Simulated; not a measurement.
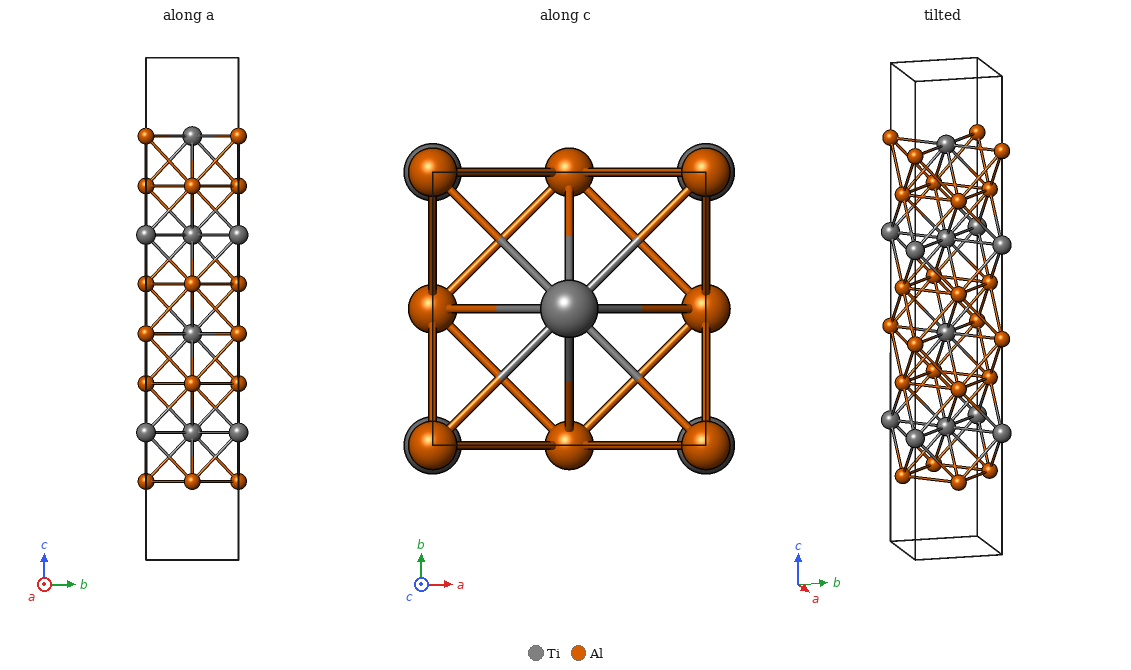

Shown here is a ball-and-stick view of the crystal, taken along the a axis, along the c axis and slightly off an axis. Atoms at the boundary of the simulation cell (the box) are drawn once for each face, edge or corner they touch.

Describe the crystal.

- The formula is Ti3Al5.
- Counting shared atoms by their share gives 6 Ti, 10 Al, or 16 atoms.
- The coordination, counted out to bonding distance, is Ti 8 to 12 (mean 11.3) and Al 8 to 12 (mean 10.8).
- The contacts within bonding distance build Ti3Al5 layers parallel to (001).

Origin of the cell: a structure listed in the Materials Project. The crystal was then opened or pressed together across a cut. The program was used for an electronic-structure calculation on it.

At this level of theory the run's own cell isn't at rest (forces up to 0.9 eV/Å), so its distances can differ from those at equilibrium, the more so the softer the solid.

Cost: the PBEsol single point behind this (16 atoms in its input) took 38 s (wall time) on 2 threads of Arm Neoverse V2, with a peak memory of 0.95 GiB. The host was shared, so the time is rough. The program was a development build.
